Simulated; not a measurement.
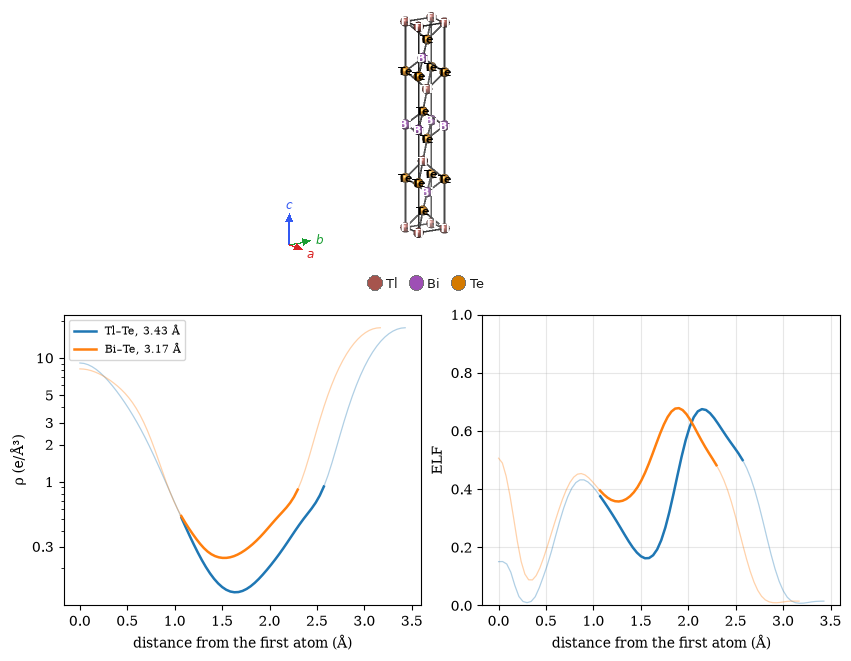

Figure 1: TlBiTe$_{2}$. Valence pseudo-density and ELF along straight lines between neighbouring atoms. Thin, pale parts lie inside the atomic spheres. The structure is drawn too.

Space group R-3m; started from the measured structure prototype, which need not be the ambient phase.

Computed with DFT, r2SCAN, plane waves, PAW.

In a PAW calculation such maps are meaningful between the atoms, not at the nuclei.

Compare the contacts.

Tl–Te (3.43 Å): the density is about 0.13 e/Å³ at the midpoint; the ELF peaks at about 0.65 in the valence shell of Te, 1.3 Å from its nucleus, and drops to about 0.15 between the two atoms.
Bi–Te (3.17 Å): ρ is about 0.25 e/Å³ halfway; the ELF peaks at about 0.70 in the valence shell of Te, 1.3 Å from its nucleus, and drops to about 0.35 between the two atoms.

Run time: the r2SCAN single point behind this (4 atoms in its input) needed 7.2 s of wall time on 4 threads of AMD EPYC 7R43 (Zen 3), with a peak memory of 0.95 GiB. The host was shared, and the program was a development build.
